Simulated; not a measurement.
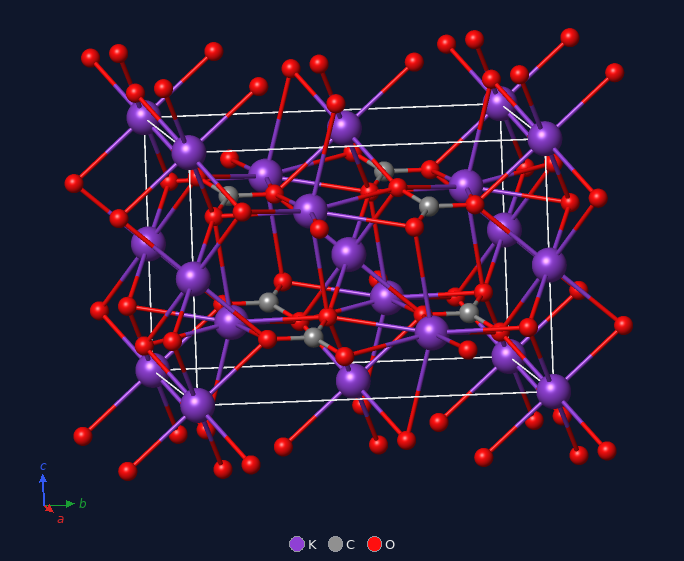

Shown here is a ball-and-stick view of the crystal, taken slightly off an axis. Atoms at the boundary of the conventional unit cell (the box) are drawn once for each face, edge or corner they touch. Some neighbours outside the box are added.

The composition is K2CO3.

> Which atoms are bonded to C?

Three O in a trigonal planar arrangement.

> What kind of network do the bonds form?

With all bonds counted the structure is a three-dimensional framework. Leaving out the bonds to K, what remains is separate CO3 groups.

It derives from a structure listed in the Materials Project. This is the structure after a relaxation with DFT PBE, scalar-relativistic, plane waves, PAW.

The PBE cell relaxation behind this (12 atoms in its input) took 73 s on one thread of Arm Neoverse V1, with a peak memory of 0.63 GiB. The host was shared, and the program was a development build.
